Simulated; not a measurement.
## W: a changed input and its effect

System: W (Pm-3n, 8 atoms in the cell).
Method of the first run: DFT r2SCAN, scalar-relativistic, plane waves, PAW, no spin polarisation.

The structure derives from an entry of the Crystallography Open Database. Text and figures count atoms from 1; the logs count them from 0 in places.

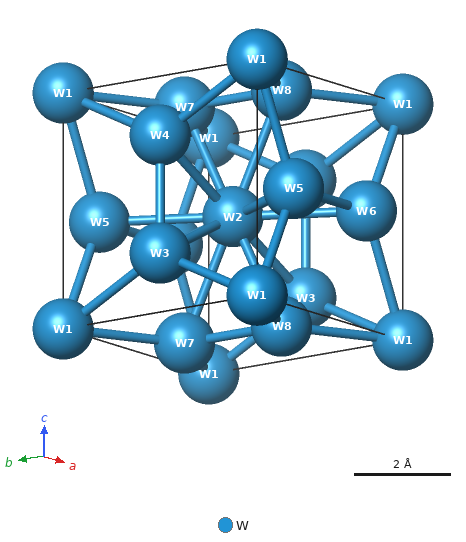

The structure as given in the input (ball-and-stick view of the cell of the calculation, seen at an oblique angle; atoms are numbered from 1 in the order of the input). An atom can appear more than once, as a periodic image. Near neighbours in the periodic cell (some may lie outside the picture): W has 12 W at 2.84 Å; W has 6 W at 2.54 to 2.84 Å.

**Input, the first run**
```yaml
crystal:
  lattice:
    - [5.083, 0.0, 0.0]
    - [0.0, 5.083, 0.0]
    - [0.0, 0.0, 5.083]
  atoms:
    - { symbol: W, position: [0.0, 0.0, 0.0] }
    - { symbol: W, position: [0.5, 0.5, 0.5] }
    - { symbol: W, position: [0.0, 0.5, 0.25] }
    - { symbol: W, position: [0.0, 0.5, 0.75] }
    - { symbol: W, position: [0.25, 0.0, 0.5] }
    - { symbol: W, position: [0.75, 0.0, 0.5] }
    - { symbol: W, position: [0.5, 0.75, 0.0] }
    - { symbol: W, position: [0.5, 0.25, 0.0] }
basis:
  ecutwfc: 500
kpoints:
  mp_grid: { grid: [4, 4, 4] }
hamiltonian:
  xc: r2scan
scf:
  occupations: { method: gaussian, width: 0.1 }
output:
  forces: true
  stress: true
  eigenvalues: true
```

Command:
```bash
dft run input.yaml --threads 2 --pin off --max-ram 5120MiB --backend cpu --events-out ev --progress --plain --runs-dir out
```

Hardware: 2 threads of Intel Xeon (Granite Rapids), 192 GiB of memory available, shared host.

**Output, shortened to warnings, some set-up lines, iterations and results (the first run)**
```
Basis set: ecut = 500 eV, 3287 PW (Γ), exchange–correlation on 160×160×160 points (64 copies of the dense FFT grid, shifted against one another)
Symmetry: 48 space group operations
k-points: 10 of 64
Initial density: superposition of atomic densities (neutral atoms: chi_scale 0, normalization atom), corrected by the library's trained network
[...]
SCF iter   1: F=—  HF=-83177.354812 eV  |F-HF|=—  |Δ(HF+E_count)|=         —  Δρ=6.16e-3  dr2=1.37e-2  dr2_τ=3.58e-1  ethr=1.77e-3  ⟨swp⟩=4.4  Hψ=2526  notcnv=0
SCF iter   2: F=—  HF=-83177.476304 eV  |F-HF|=—  |Δ(HF+E_count)|=   1.21e-1  Δρ=4.26e-3  dr2=6.98e-3  dr2_τ=1.46e-3  ethr=1.22e-5  ⟨swp⟩=2.0  Hψ=1349  notcnv=0
SCF iter   3: F=—  HF=-83177.483134 eV  |F-HF|=—  |Δ(HF+E_count)|=   6.83e-3  Δρ=9.88e-4  dr2=2.41e-3  dr2_τ=6.17e-4  ethr=6.23e-6  ⟨swp⟩=2.0  Hψ=884  notcnv=0
SCF iter   4: F=—  HF=-83177.483012 eV  |F-HF|=—  |Δ(HF+E_count)|=   1.22e-4  Δρ=3.34e-4  dr2=6.95e-5  dr2_τ=1.83e-5  ethr=2.15e-6  ⟨swp⟩=2.0  Hψ=848  notcnv=0
SCF iter   5: F=—  HF=-83177.483002 eV  |F-HF|=—  |Δ(HF+E_count)|=   9.56e-6  Δρ=9.60e-5  dr2=7.89e-6  dr2_τ=9.67e-7  ethr=6.21e-8  ⟨swp⟩=2.0  Hψ=885  notcnv=0
SCF iter   6: F=—  HF=-83177.483007 eV  |F-HF|=—  |Δ(HF+E_count)|=   4.56e-6  Δρ=1.46e-5  dr2=2.91e-7  dr2_τ=3.63e-8  ethr=7.04e-9  ⟨swp⟩=2.9  Hψ=1174  notcnv=0
SCF iter   7: F=-83177.483007 eV  HF=-83177.483007 eV  |F-HF|=1.18e-9  |Δ(HF+E_count)|=   2.42e-9  Δρ=2.14e-6  dr2=6.55e-9  dr2_τ=2.67e-9  ethr=8.93e-11  ⟨swp⟩=10.2  Hψ=2521  …
SCF 1 converged in 7 iterations: F = -83177.483007 eV  dr2 = 6.55e-9
SCF converged after 7 iterations
Free energy (F): -83177.483007 eV
Harris-Foulkes:  -83177.483007 eV  (|F-HF|=1.18e-9)
Internal energy: -83177.463421 eV  (E = F + TS)
E sigma→0 (E₀):  -83177.473214 eV
Entropy (-TS):   -0.019586 eV (-2.448 meV/atom)
Fermi energy:    21.533069 eV
--- Per-component energies (eV) ---
  E_band       = -864.654535
  E_kinetic    = 3595.897368
  E_local      = -5049.035911  (includes V_loc(G=0)·N_el)
  E_nonlocal   = 8.736328
  E_hartree    = 1805.865397
  E_xc         = -1989.161977
  E_vxc        = -2074.621618  (∫ρ·V_xc dr)
  E_paw        = -68744.457122  (= ΣΔE_a)
  E_vpaw       = -1064.450629  (= ΣTr[D̂ρ^β])
  E_aug_tail   = -0.000338  (compensation charges beyond the density's cutoff)
  E_vtau       = 107.087513  (kinetic-family band-sum trace: ∫τ·v_τ [+ j·A + Jᵃ·Aᵃ] dr)
  E_ewald      = -12800.603576
  E_core_change = -4.703590  (= ΣΔE_core)
  E_smearing   = -0.019586  (= −TS)
  E_closure    = 0.000000  (closes the sum)
  Σ components = -83177.483007   (vs F -83177.483007, Δ=0.00e0)
--- Forces (eV/Å), atoms counted from 1 ---
  atom   1  W      0.00000000    -0.00000000    -0.00000000
  atom   2  W      0.00000000    -0.00000000     0.00000000
  atom   3  W      0.00000000     0.00000000    -0.00000000
  atom   4  W     -0.00000000     0.00000000     0.00000000
  atom   5  W     -0.00000000     0.00000000     0.00000000
  atom   6  W      0.00000000    -0.00000000    -0.00000000
  atom   7  W     -0.00000000     0.00000000     0.00000000
  atom   8  W      0.00000000     0.00000000     0.00000000
  max |Σ_I F_I| component: 1.68e-17 eV/Å
--- Stress (GPa, compression-positive) ---
       -5.752479      -0.000000       0.000000
        0.000000      -5.752479       0.000000
        0.000000       0.000000      -5.752479
  P = ⅓ Tr σ = -5.7525 GPa (-57.525 kbar)
```

The second run used a changed input.

**The two runs side by side**

| quantity | the first run | the second run |
| --- | --- | --- |
| outcome | converged | converged |
| free energy per atom (eV) | −10397.1854 | −10397.1858 |
| energy per atom, smearing taken to zero (eV) | −10397.1842 | −10397.1852 |
| gap on the mesh (eV) | 0.00 | 0.00 |
| pressure (GPa) | −5.75 | −5.37 |
| largest force (eV/Å) | 0.000 | 0.000 |
| SCF iterations | 7 | 7 |
| irreducible k-points | 10 | 35 |
| plane waves at Γ | 3287 | 3287 |
| wall time (shared host) | 3.1 s | 13 s |

What was changed in the input?

The change (lines with − go, lines with + come):
```diff
-  mp_grid: { grid: [4, 4, 4] }
+  mp_grid: { grid: [8, 8, 8] }
+  populations: true
```

The free energy of the second run is 0.42 meV per atom lower, which measures how much it depends on this numerical setting. The pressure goes from −5.75 to −5.37 GPa. The number of SCF iterations is the same. The irreducible k-points go from 10 to 35. On the same kind of shared host the second run took about 4.1 times as long.

**Output, shortened to warnings, some set-up lines, iterations and results (the second run)**
```
Basis set: ecut = 500 eV, 3287 PW (Γ), exchange–correlation on 160×160×160 points (64 copies of the dense FFT grid, shifted against one another)
Symmetry: 48 space group operations
k-points: 35 of 512
Initial density: superposition of atomic densities (neutral atoms: chi_scale 0, normalization atom), corrected by the library's trained network
[...]
SCF iter   1: F=—  HF=-83177.354803 eV  |F-HF|=—  |Δ(HF+E_count)|=         —  Δρ=7.59e-3  dr2=2.96e-2  dr2_τ=3.68e-1  ethr=1.77e-3  ⟨swp⟩=4.4  Hψ=8846  notcnv=0
SCF iter   2: F=—  HF=-83177.478515 eV  |F-HF|=—  |Δ(HF+E_count)|=   1.24e-1  Δρ=5.01e-3  dr2=1.03e-2  dr2_τ=1.64e-3  ethr=2.64e-5  ⟨swp⟩=2.8  Hψ=4749  notcnv=0  defer=2
SCF iter   3: F=—  HF=-83177.486213 eV  |F-HF|=—  |Δ(HF+E_count)|=   7.70e-3  Δρ=6.37e-4  dr2=5.43e-4  dr2_τ=3.40e-4  ethr=9.24e-6  ⟨swp⟩=2.0  Hψ=3059  notcnv=0  defer=2
SCF iter   4: F=—  HF=-83177.486341 eV  |F-HF|=—  |Δ(HF+E_count)|=   1.28e-4  Δρ=2.28e-4  dr2=5.58e-5  dr2_τ=1.05e-5  ethr=4.85e-7  ⟨swp⟩=2.0  Hψ=3062  notcnv=0  defer=2
SCF iter   5: F=—  HF=-83177.486334 eV  |F-HF|=—  |Δ(HF+E_count)|=   6.46e-6  Δρ=7.04e-5  dr2=4.21e-6  dr2_τ=1.03e-6  ethr=4.98e-8  ⟨swp⟩=2.0  Hψ=3013  notcnv=0  defer=2
SCF iter   6: F=—  HF=-83177.486337 eV  |F-HF|=—  |Δ(HF+E_count)|=   2.43e-6  Δρ=2.19e-5  dr2=3.48e-7  dr2_τ=4.21e-8  ethr=3.76e-9  ⟨swp⟩=2.1  Hψ=3232  notcnv=0  defer=2
SCF iter   7: F=-83177.486337 eV  HF=-83177.486337 eV  |F-HF|=2.12e-9  |Δ(HF+E_count)|=   1.82e-7  Δρ=5.29e-6  dr2=2.68e-8  dr2_τ=1.41e-9  ethr=8.93e-11  ⟨swp⟩=9.8  Hψ=9098  …
SCF 1 converged in 7 iterations: F = -83177.486337 eV  dr2 = 2.68e-8
SCF converged after 7 iterations
Free energy (F): -83177.486337 eV
Harris-Foulkes:  -83177.486337 eV  (|F-HF|=2.12e-9)
Internal energy: -83177.476492 eV  (E = F + TS)
E sigma→0 (E₀):  -83177.481414 eV
Entropy (-TS):   -0.009845 eV (-1.231 meV/atom)
Fermi energy:    21.391680 eV
--- Per-component energies (eV) ---
  E_band       = -864.003110
  E_kinetic    = 3596.331021
  E_local      = -5049.935328  (includes V_loc(G=0)·N_el)
  E_nonlocal   = 8.679482
  E_hartree    = 1806.554258
  E_xc         = -1989.299178
  E_vxc        = -2074.758082  (∫ρ·V_xc dr)
  E_paw        = -68744.499242  (= ΣΔE_a)
  E_vpaw       = -1064.497038  (= ΣTr[D̂ρ^β])
  E_aug_tail   = -0.000338  (compensation charges beyond the density's cutoff)
  E_vtau       = 107.064860  (kinetic-family band-sum trace: ∫τ·v_τ [+ j·A + Jᵃ·Aᵃ] dr)
  E_ewald      = -12800.603576
  E_core_change = -4.703590  (= ΣΔE_core)
  E_smearing   = -0.009845  (= −TS)
  E_closure    = 0.000000  (closes the sum)
  Σ components = -83177.486337   (vs F -83177.486337, Δ=0.00e0)
--- Forces (eV/Å), atoms counted from 1 ---
  atom   1  W      0.00000000    -0.00000000    -0.00000000
  atom   2  W      0.00000000    -0.00000000     0.00000000
  atom   3  W      0.00000000     0.00000000     0.00000000
  atom   4  W      0.00000000     0.00000000    -0.00000000
  atom   5  W      0.00000000     0.00000000     0.00000000
  atom   6  W     -0.00000000    -0.00000000    -0.00000000
  atom   7  W     -0.00000000    -0.00000000     0.00000000
  atom   8  W      0.00000000    -0.00000000     0.00000000
  max |Σ_I F_I| component: 2.54e-17 eV/Å
--- Stress (GPa, compression-positive) ---
       -5.373859       0.000000      -0.000000
       -0.000000      -5.373859      -0.000000
       -0.000000      -0.000000      -5.373859
  P = ⅓ Tr σ = -5.3739 GPa (-53.739 kbar)
--- Löwdin populations: 8 sites ---
  site symbol       q [e]
     0      W     13.8747
     1      W     13.8747
     2      W     13.8477
     3      W     13.8477
     4      W     13.8477
     5      W     13.8477
     6      W     13.8477
     7      W     13.8477
  spilling = 0.010397 (of n_electrons = 112.000000)
```

For both runs: Spin–orbit coupling is left out, which matters for W. For the first run: The cell is under a tension of 5.8 GPa at this level, so it is not at its volume of zero pressure. For the second run: The cell is under a tension of 5.4 GPa at this level, so it is not at its volume of zero pressure.
